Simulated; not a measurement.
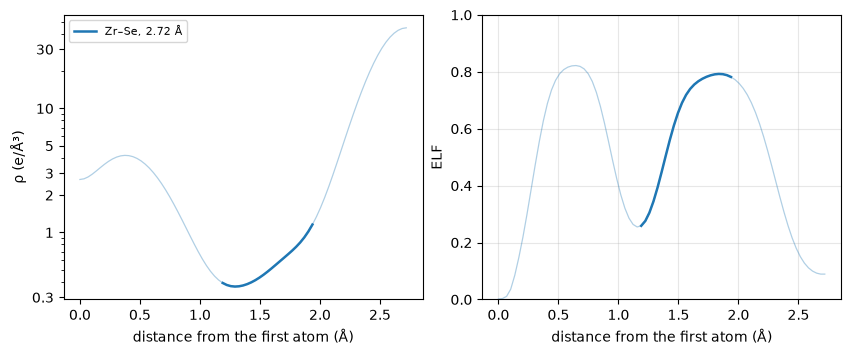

*ZrSe2. Valence pseudo-density and ELF along straight lines between neighbouring atoms. Thin, pale parts lie inside the atomic spheres.*

Space group P-3m1; not relaxed (largest force 0.5 eV/Å); computed pressure about −6 GPa in this cell.

Computed with an electronic-structure code, Kohn-Sham DFT of a periodic cell, LDA, built-in PAW.

The density is the valence pseudo-density of a PAW calculation; it isn't the true density close to the nuclei.

What can be read from the curves?

Answer. Zr–Se (2.72 Å): the density is about 0.37 e/Å³ at the midpoint; the ELF is about 0.45 at the midpoint.

A run of the LDA single point behind this (3 atoms in its input) took 3.6 s (wall time) on one thread of Intel Xeon at 2.3 GHz, with a peak memory of 0.4 GiB. The host was shared, and the program was a development build.
